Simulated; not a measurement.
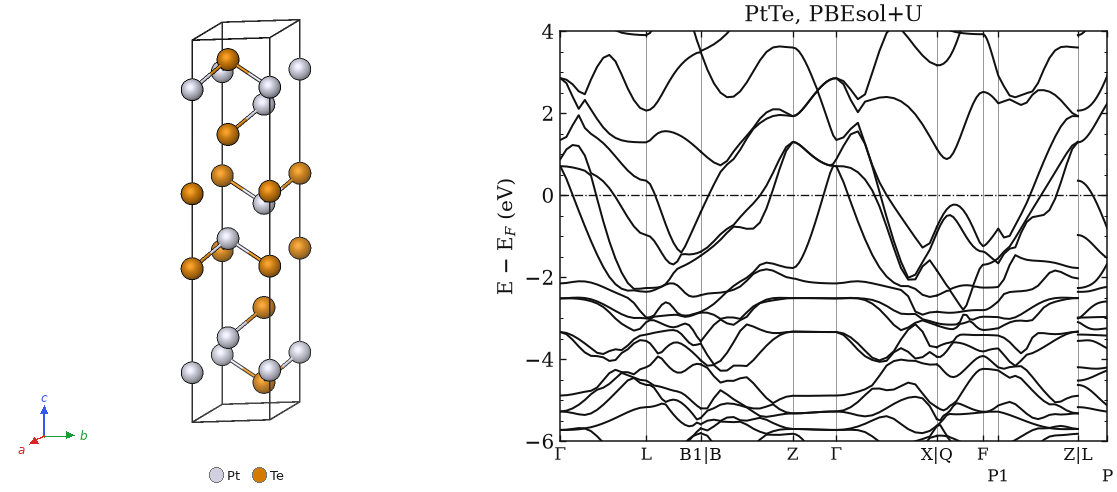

Band structure, beside the structure. Energies are counted from the Fermi level.

Input of the run:

```yaml
crystal:
  lattice:
    - [1.9815661262, 1.1440577364, 6.6610334788]
    - [-1.9815661262, 1.1440577364, 6.6610334788]
    - [0.0, -2.2881154728, 6.6610334788]
  atoms:
    - { symbol: Pt, position: [0.1296666667, 0.1296666667, 0.1296666667] }
    - { symbol: Pt, position: [0.8703333333, 0.8703333333, 0.8703333333] }
    - { symbol: Te, position: [0.402, 0.402, 0.402] }
    - { symbol: Te, position: [0.598, 0.598, 0.598] }
hamiltonian:
  xc: pbesol
  pseudopotentials: { kind: paw }
  hubbard: { sites: [{ species: Pt, l: d, u_eff: 2.0 }] }
kpoints:
  mp_grid: { grid: [8, 8, 8] }
  band_path:
    path:
      - [[0.0, 0.0, 0.0], [0.5, 0.0, 0.0], [0.5, 0.1863329093, -0.1863329093]]
      - [[0.8136670907, 0.5, 0.1863329093], [0.5, 0.5, 0.5], [0.0, 0.0, 0.0], [0.3431664546, 0.0, -0.3431664546]]
      - [[0.6568335454, 0.3431664546, 0.0], [0.5, 0.5, 0.0], [0.6568335454, 0.6568335454, 0.1863329093], [0.5, 0.5, 0.5]]
      - [[0.5, 0.0, 0.0], [0.8136670907, 0.3431664546, 0.3431664546]]
    npoints: 14
scf:
  occupations: { method: fermi_dirac, width: 0.05 }
  n_extra_bands: 10
output:
  forces: true
  stress: true
  eigenvalues: true
  fatbands: false
```

System: PtTe, space group R-3m, 4 atoms in the primitive cell.

Level of theory: PBEsol, Pt d U = 2 eV, built-in PAW, no spin polarisation, no spin-orbit coupling, 8×8×8 k mesh, 420 eV cutoff, Fermi-Dirac smearing of 0.05 eV.

**Does this material conduct, going by its bands?**

A metal: 4 bands cross the Fermi level along this path.

**On which lines of the path do bands cross the Fermi level?**

Bands cross the Fermi level on Γ–L, L–B1, B–Z, Z–Γ, Γ–X, P1–Z and L–P, and not on Q–F and F–P1.

**Which levels at P1 lie nearest to the Fermi level?**

At P1 the nearest levels lie 0.81 eV below and 2.24 eV above the Fermi level.

Spin-orbit coupling is left out, which matters for Pt and Te. The PAW data sets were made with another functional. In reduced coordinates of the cell that was run, L is (0.5, 0, 0), B1 is (0.5, 0.186, −0.186), B is (0.814, 0.5, 0.186), Z is (0.5, 0.5, 0.5), X is (0.343, 0, −0.343), Q is (0.657, 0.343, 0), F is (0.5, 0.5, 0), P1 is (0.657, 0.657, 0.186) and P is (0.814, 0.343, 0.343).

Cost: the PBEsol+U band structure behind this (4 atoms in its input) took 13 s (wall time) on 2 threads of AMD EPYC 7R43 (Zen 3), with a peak memory of 0.75 GiB. Launch command: `dft run input.yaml --threads 2 --pin off --max-ram 5632MiB --backend cpu --events-out ev --progress --plain --runs-dir out`. The host was shared, and the program was a development build.
